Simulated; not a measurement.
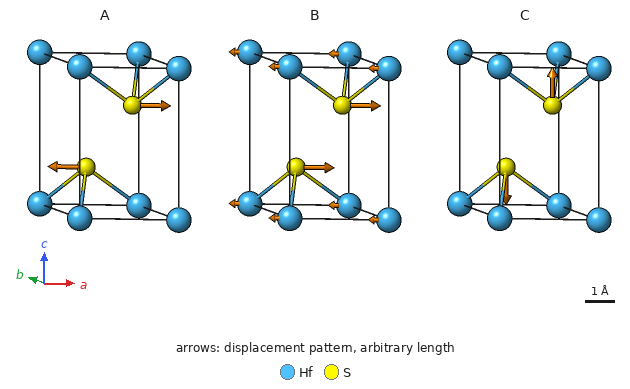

Three optical modes of solid HfS₂ relaxed at 8 GPa at the zone centre, in no order (one member of each degenerate set). The orange arrows are the displacements of the atoms (eigenvector over the root of the mass), of arbitrary overall length and sign. A ball-and-stick model of the cell of the calculation, seen slightly off an axis.

Theory: DFT LDA, scalar-relativistic, plane waves, PAW. Settings: plane-wave cutoff 420 eV; k-point mesh 12 × 12 × 8; occupations gaussian; smearing width 0.01 eV; target pressure 8 GPa; no spin polarisation.

Rank the modes by frequency, softest first.

Answer. B (175 cm⁻¹), A (276 cm⁻¹), C (373 cm⁻¹). B, E_u: The S sublattice moves against the Hf sublattice, along a; the kinetic energy is shared as S 74 %, Hf 26 %. A, E_g: The Hf atoms stay at rest; all motion is along a; atoms of one kind move against one another, with no net shift of their sublattice. C, A₁g: The Hf atoms stay at rest; all motion is along c; atoms of one kind move against one another, with no net shift of their sublattice. The crystal is metallic in this run.

The LDA phonon run behind this needed 2.5 min of wall time on one thread of Intel Xeon Platinum 8259CL (Skylake/Cascade Lake), with a peak memory of 1.5 GiB. Launch command: `dft run input.yaml --threads 1 --pin off --max-ram 3072MiB --backend cpu --events-out ev --progress --plain --runs-dir out`. The host was shared, so the time is rough. The program was a development build.
